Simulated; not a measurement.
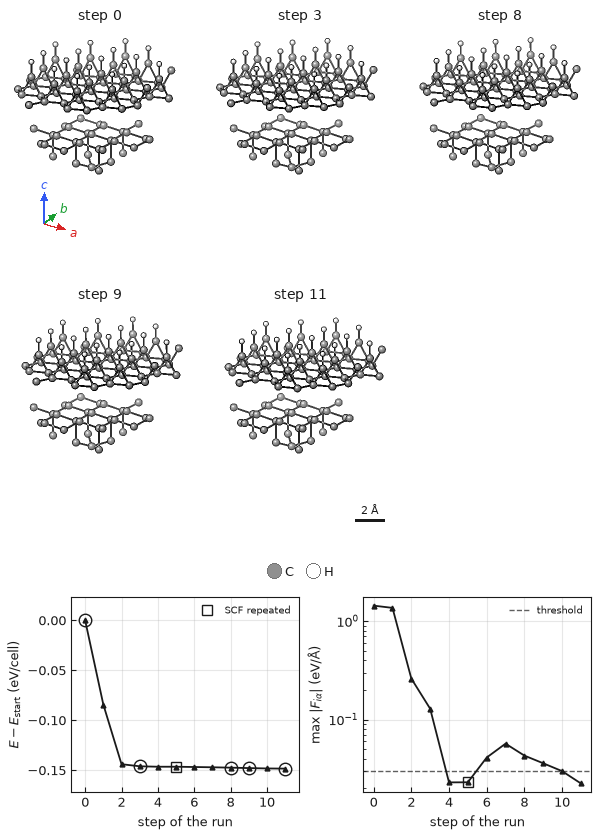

Frames of a constrained relaxation of a slab of composition HC7 (cut from the P6_3/mmc phase), marked on the history of the run. A ball-and-stick model of the atoms within 5.8 Å of the atom that moves most (axes of the 3 × 3 repeat of the cell, outlined in the plane, without the vacuum), seen slightly off an axis.

Case: CH put at a bridge C-C site. The slab is the (0 0 1) face of C with CH on it. 3 atoms are held fixed.

Theory: DFT PBEsol, scalar-relativistic, plane waves, PAW.

Input file:
```yaml
crystal:
  lattice:
    - [2.4988149563, 0.0, 0.0]
    - [-1.2494074781, 2.1640372315, 0.0]
    - [0.0, 0.0, 24.7834504373]
  atoms:
    - { symbol: C, position: [0.6666666667, 0.3333333333, 0.3429708071] }
    - { symbol: C, position: [0.3333333333, 0.6666666667, 0.3640580552] }
    - { symbol: C, position: [0.3333333333, 0.6666666667, 0.4269146406] }
    - { symbol: C, position: [0.6666666667, 0.3333333333, 0.4402686777] }
    - { symbol: C, position: [0.6666666667, 0.3333333333, 0.5662902483] }
    - { symbol: C, position: [0.3333333333, 0.6666666667, 0.5664681913] }
    - { symbol: C, position: [0.0, 0.5, 0.6205365303], spin: 1.0 }
    - { symbol: H, position: [0.0, 0.5, 0.6649209877] }
basis:
  ecutwfc: 420
kpoints:
  mp_grid: { grid: [12, 12, 1] }
hamiltonian:
  xc: pbesol
scf:
  occupations: { method: gaussian, width: 0.05 }
output:
  forces: true
  eigenvalues: true
  populations: true
  write_density: true
  write_potential: true
  elf: true
  volumetric_format: npy
magnetization:
  spin_polarized: true
relax:
  adjacent_minimum: "off"
  f_tol: 0.03
  max_steps: 70
  constraints: [{ sites: [0, 1, 2] }]
efield:
  axis: 3
  dipole_correction: true
  ramp_width: 0.04
```

Launched with:
```bash
dft run input.yaml --threads 2 --pin off --max-ram 5120MiB --backend cpu --events-out ev --progress --plain --runs-dir out
```

### What happens along the run?

The largest move is that of C5, 0.82 Å at 79° to the normal (+c side). Largest moves by element: C 0.82 Å, H 0.78 Å. The cell doesn't change. Some distances before and after: C5–C7 1.526 → 1.441 Å, C6–C7 1.522 → 1.441 Å, C7–H8 1.100 → 1.074 Å, C5–C6 1.443 → 1.433 Å. Bond angles that change, for instance: C5–C7–C6 56.5° → 59.6°, C5–C7–H8 151.8° → 149.5°. After 10 accepted moves (11 points after the start) the energy has fallen by 0.148 eV per cell of the calculation. Largest force component left free by the constraints: 1.4 eV/Å at the start, 0.022 eV/Å at the end. 1 step only repeated the SCF at the same geometry. The forces were under the threshold at step 4 (counted from 0), but the run went on from there. The program noted that the starting moments weren't kept. The run may lie on a higher electronic state than the lowest, so the end point isn't shown to be the ground-state structure. From step 0 to 3: C5 moves most (0.22 Å), energy −0.146 eV per cell of the calculation. From step 3 to 8: C and H atoms move most (0.25 Å), energy −1.4 meV per cell of the calculation. From step 8 to 9: C and H atoms move most (0.16 Å), energy −0.4 meV per cell of the calculation. From step 9 to 11: C and H atoms move most (0.25 Å), energy −0.5 meV per cell of the calculation.

Limits of the set-up: the periodic images lie only 2.5 Å apart, so the values are limited by the cell's size.

Time and hardware: the PBEsol relaxation behind this (8 atoms in its input) took 2.5 min of wall time on 2 threads of Intel Xeon 6975P-C (Granite Rapids), with a peak memory of 0.58 GiB. The host was shared, and the program was a development build.
